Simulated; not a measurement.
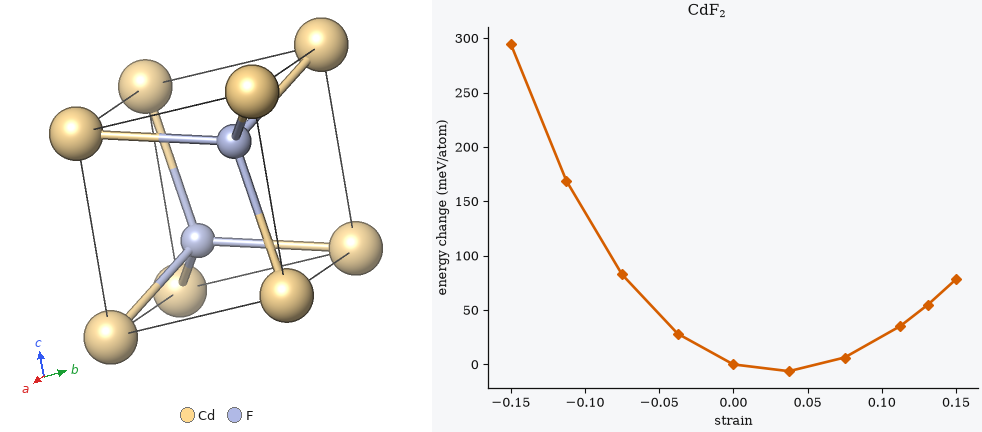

Computed with an electronic-structure code: homogeneous strain of a crystal along one Voigt pattern with engineering shear, fractional coordinates fixed, by plane-wave density functional theory with PAW datasets, free energies less that of the undisturbed cell; scalar-relativistic. Level: PBE, no spin polarisation.

- wave cutoff: 420 eV
- k mesh: 8×8×8
- occupations: Gaussian
- smearing width: 0.05 eV
- k shift: (0, 0, 0) (mesh steps)
- start: as given
- strain pattern: (1, 0, 0, 0, 0, 0) (xx yy zz yz xz xy with engineering shear)

Structure:
```
CELL_PARAMETERS angstrom
0.00000 2.69400 2.69400
2.69400 0.00000 2.69400
2.69400 2.69400 0.00000
ATOMIC_POSITIONS crystal
Cd 0.00000 0.00000 0.00000
F 0.25000 0.25000 0.25000
F 0.75000 0.75000 0.75000
```

Caption: Energy change against strain for CdF₂, space group Fm-3m (No. 225). The cell is drawn beside the plot.

The energy falls towards positive values, so the start isn't a stationary minimum along this path. The energy change is 295 meV/atom at strain −0.1500 and 78 meV/atom at 0.1500; the lowest computed point is at strain 0.0375 (−6 meV/atom), in a single well. The slope of stress against strain at the start, which at zero pressure is the clamped-ion constant C11, is 191 GPa. The tensile stress at start is −5.46 GPa.

Keep in mind: reference crystal is not relaxed.

Timing: 10 of the runs behind this (PBE single point; inputs of 3 atoms) took 1.8 to 2.6 s of wall time each (median 2.3 s), on one thread of Arm Neoverse V1. Launch command: `dft run input.yaml --threads 1 --pin off --max-ram 2560MiB --backend cpu --events-out ev --progress --plain --runs-dir out`. The hosts were shared with other jobs. The program was a development build.
